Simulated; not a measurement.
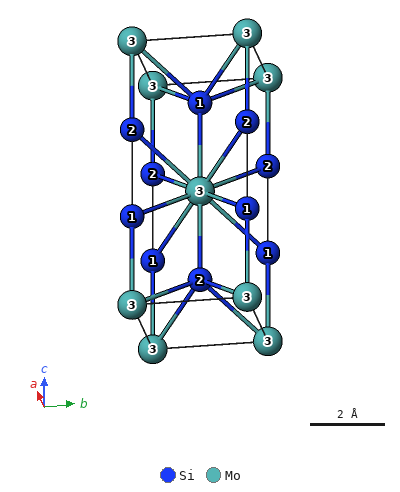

*The structure as given in the input (ball-and-stick view of the cell 2 times as large as that of the calculation, set on its symmetry axes, seen at an oblique angle; atoms are numbered from 1 in the order of the input). An atom can appear more than once, as a periodic image.*

MoSi2: single-point calculation

The run: single-point calculation of MoSi2 (3 atoms in the cell). Method and program: DFT, r2SCAN, plane waves, PAW, no spin polarisation.

The structure derives from an entry of the Crystallography Open Database. Some settings of this run were made unusual or wrong on purpose. Figures and captions count atoms from 1; the log counts them from 0 in places.

## The input
```yaml
crystal:
  lattice:
    - [-1.6008747217, 1.6008747217, 3.9093339415]
    - [1.6008747217, -1.6008747217, 3.9093339415]
    - [1.6008747217, 1.6008747217, -3.9093339415]
  atoms:
    - { symbol: Si, position: [0.3352877731, 0.3352877731, 0.0] }
    - { symbol: Si, position: [0.6647122269, 0.6647122269, 0.0] }
    - { symbol: Mo, position: [0.0, 0.0, 0.0] }
basis:
  ecutwfc: 500
kpoints:
  mp_grid: { grid: [18, 17, 19] }
hamiltonian:
  xc: r2scan
scf:
  occupations: { method: gaussian, width: 0.1 }
  max_iter: 50
output:
  forces: true
  eigenvalues: true
  stress: true
```

Launch command:
```bash
dft run input.yaml --threads 1 --pin off --max-ram 2560MiB --backend cpu --events-out ev --progress --plain --runs-dir out
```

## The program's output
```
Warning: crystal.symmetry: narrowed to the stabiliser of the k-point mesh — unitary ops 16 → 2; excluded 14 operations that carry a point of the 18×17×19 mesh (shift [0, 0, 0]) off the mesh (the run samples exactly the mesh kpoints.mp_grid names, as under crystal.symmetry.detect: false, and its converged state has the mesh's symmetry, not the crystal's; ε∞, the Born charges and the force constants of a linear response (`dielectric:` by the response, `phonons.method: dfpt`) are averaged over those of the crystal's operations that the state keeps within a tolerance, where `mesh_tensors`, `unaveraged_element` or `gamma_mean_max_change_ev_ang2` stands beside them; a row that `dielectric.field_direction` solves alone is averaged likewise, with nothing beside; a Γ-centred mesh of equal divisions is mapped onto itself by every operation and keeps the whole group, as does a half-shifted one under kpoints.further_shifts: images)
Engine: dft, aarch64-unknown-linux-gnu
Pseudopotentials: kind: paw
Pseudopotential: Si, paw, valence charge 4, recommended cutoff 500 eV (meta_gga), Si.paw
Pseudopotential: Mo, paw, valence charge 14, recommended cutoff 500 eV (meta_gga), Mo.paw
Functional definition: r2SCAN
  parameter k0 = 0.174
  parameter k1 = 0.065
  parameter a1 = 4.9479
  exchange = r2scan_x(k0 = k0, k1 = k1, a1 = a1)
  correlation = r2scan_c
Crystal: 3 atoms, lattice volume = 40.075 Å³
Basis set: ecut = 500 eV, 1023 PW (Γ), exchange–correlation on 144×144×144 points (64 copies of the dense FFT grid, shifted against one another)
Bands: 15, of which v1, the nominal top of the filled ones, is band 11 counted from 1 (10 counted from 0)
Symmetry: 2 space group operations
k-points: 2908 of 5814
Non-local potential: Si, projectors of the file, l = 0: 2, l = 1: 2, l = 2: 2
Non-local potential: Mo, projectors of the file, l = 0: 3, l = 1: 2, l = 2: 2, l = 3: 1
PAW form: soft (Blöchl's): semilocal exchange-correlation on the pseudo side does not see the compensation charge
PAW frozen core: Si, regenerated for the run's functional (the file was generated under x = pbe(κ = 0.804, μ = 0.2195149727645171), c = pbe(β = 0.06672455060314922))
PAW frozen core: Mo, regenerated for the run's functional (the file was generated under x = pbe(κ = 0.804, μ = 0.2195149727645171), c = pbe(β = 0.06672455060314922))
PAW one-centre angular grid: Si, 302 points (default); XC on 160 Gauss nodes
PAW one-centre angular grid: Mo, 590 points (default); XC on 160 Gauss nodes
Initial density: superposition of atomic densities (neutral atoms: chi_scale 0, normalization atom), corrected by the library's trained network
Initial wavefunctions: pseudopotential atomic-orbital guess
Functional: x = r2scan, c = r2scan; τ floored in thin density (d = 2e-4 eV/Å³)
SCF iter   1: F=—  HF=-6247.108395 eV  |F-HF|=—  |Δ(HF+E_count)|=         —  Δρ=7.80e-3  dr2=1.79e-2  dr2_τ=3.54e-2  ethr=1.77e-3  ⟨swp⟩=5.1  Hψ=242656  notcnv=0
preconditioner: auto → Kerker (q_TF=auto, 2.469 Å⁻¹)  [metal: Δε(μ)=0.007 eV  Ē_g=8.266 eV  σ=0.100 eV  W_gap=0.04  n_scr=10 (ndim 8)  ℏωp=21.9 eV  f_vac=0.000  D(μ)=0.22/eV (n_scr^D=0)]
SCF iter   2: F=—  HF=-6247.145370 eV  |F-HF|=—  |Δ(HF+E_count)|=   3.70e-2  Δρ=4.92e-3  dr2=7.31e-3  dr2_τ=1.34e-4  ethr=8.12e-5  ⟨swp⟩=2.0  Hψ=98872  notcnv=0
SCF iter   3: F=—  HF=-6247.144830 eV  |F-HF|=—  |Δ(HF+E_count)|=   5.40e-4  Δρ=7.07e-4  dr2=1.87e-4  dr2_τ=5.47e-5  ethr=3.32e-5  ⟨swp⟩=2.9  Hψ=81755  notcnv=0
SCF iter   4: F=—  HF=-6247.144815 eV  |F-HF|=—  |Δ(HF+E_count)|=   1.52e-5  Δρ=2.22e-4  dr2=1.42e-5  dr2_τ=1.56e-6  ethr=8.50e-7  ⟨swp⟩=2.4  Hψ=68180  notcnv=0
SCF iter   5: F=—  HF=-6247.144823 eV  |F-HF|=—  |Δ(HF+E_count)|=   8.12e-6  Δρ=5.85e-5  dr2=2.05e-6  dr2_τ=1.96e-7  ethr=6.44e-8  ⟨swp⟩=2.0  Hψ=63988  notcnv=0
SCF iter   6: F=—  HF=-6247.144823 eV  |F-HF|=—  |Δ(HF+E_count)|=   1.81e-7  Δρ=2.12e-5  dr2=1.22e-7  dr2_τ=8.99e-9  ethr=9.33e-9  ⟨swp⟩=2.7  Hψ=66384  notcnv=0
SCF iter   7: F=-6247.144824 eV  HF=-6247.144824 eV  |F-HF|=2.74e-8  |Δ(HF+E_count)|=   3.05e-7  Δρ=6.31e-6  dr2=1.09e-8  dr2_τ=3.80e-10  ethr=4.55e-10  ⟨swp⟩=5.2  Hψ=183951  notcnv=0
SCF 1 converged in 7 iterations: F = -6247.144824 eV  dr2 = 1.09e-8
  greatest PAW one-centre occupation: 0.997 electrons in one spin orbital (limit 2), on the Mo atom at site 2 (counted from 0), in its partial waves of l = 0
SCF converged after 7 iterations
Free energy (F): -6247.144824 eV
Harris-Foulkes:  -6247.144824 eV  (|F-HF|=2.74e-8)
Internal energy: -6247.143769 eV  (E = F + TS)
E sigma→0 (E₀):  -6247.144296 eV
Entropy (-TS):   -0.001055 eV (-0.352 meV/atom)
Fermi energy:    16.037591 eV
--- Per-component energies (eV) ---
  E_band       = -60.163146
  E_kinetic    = 530.738357
  E_local      = -1142.912329  (includes V_loc(G=0)·N_el)
  E_nonlocal   = 190.132206
  E_hartree    = 426.648442
  E_xc         = -286.076633
  E_vxc        = -363.275272  (∫ρ·V_xc dr)
  E_paw        = -4256.261981  (= ΣΔE_a)
  E_vpaw       = -149.720817  (= ΣTr[D̂ρ^β])
  E_aug_tail   = 0.000015  (compensation charges beyond the density's cutoff)
  E_vtau       = 21.579118  (kinetic-family band-sum trace: ∫τ·v_τ [+ j·A + Jᵃ·Aᵃ] dr)
  E_ewald      = -1709.037776
  E_core_change = -0.374070  (= ΣΔE_core)
  E_smearing   = -0.001055  (= −TS)
  E_closure    = 0.000000  (closes the sum)
  Σ components = -6247.144824   (vs F -6247.144824, Δ=0.00e0)
--- Forces (eV/Å), atoms counted from 1 ---
  atom   1  Si    -0.00032692    -0.00037474     0.00499071
  atom   2  Si     0.00032692     0.00037474    -0.00499071
  atom   3  Mo     0.00000000     0.00000000     0.00000000
  max |Σ_I F_I| component: 0.00e0 eV/Å
--- Stress (GPa, compression-positive) ---
       -0.003977       0.000347       0.003679
        0.000347      -0.009362       0.004671
        0.003679       0.004671      -0.026954
  P = ⅓ Tr σ = -0.0134 GPa (-0.134 kbar)
--- Band table (eV; the first three rows and the last of 2908) ---
  k-point 0: bands = ["-46.6027", "-20.0295", "-19.9399", "-19.9397", "1.8419", "9.2619", "12.5732", "12.9193", "13.2282", "13.2283", "16.3799", "19.4331", "19.5129", "19.7045", "19.7046"]
  k-point 1: bands = ["-46.6016", "-20.0280", "-19.9474", "-19.9461", "1.9334", "9.3427", "12.1636", "12.9395", "12.9915", "13.6656", "16.0248", "19.1886", "19.6097", "19.6197", "19.7554"]
  k-point 2: bands = ["-46.5984", "-20.0235", "-19.9688", "-19.9644", "2.2041", "9.5699", "11.6196", "12.4083", "13.0036", "14.2382", "15.1660", "18.7138", "19.5591", "19.8812", "19.9197"]
  k-point 2907: bands = ["-46.5640", "-20.1695", "-20.1576", "-19.9800", "6.4782", "8.0955", "10.0353", "11.3567", "11.7277", "12.8904", "14.2139", "18.2161", "18.4527", "19.0093", "20.8764"]
```

## What the run reported

- outcome: converged
- space group (tolerance 0.01 Å): I4/mmm (139)
- electrons treated: 22
- free energy: −6247.1448 eV
- Fermi energy: 16.038 eV
- gap on the k-point mesh: none (metallic)
- pressure: −0.01 GPa
- largest force (length of the vector): 0.005 eV/Å
- hardware: 1 thread of Arm Neoverse V2, 24 GiB of memory available, shared host
- wall time: 4.1 min
- peak memory: 2.1 GiB

## Notes

A setting was made wrong on purpose: a mesh that breaks the symmetry (`kpoints.mp_grid.grid`). It hardly changed the energy here: the run converged to that of the sound run within 1 meV per atom. The program warns: the k-point mesh lowers the symmetry that the run can use.
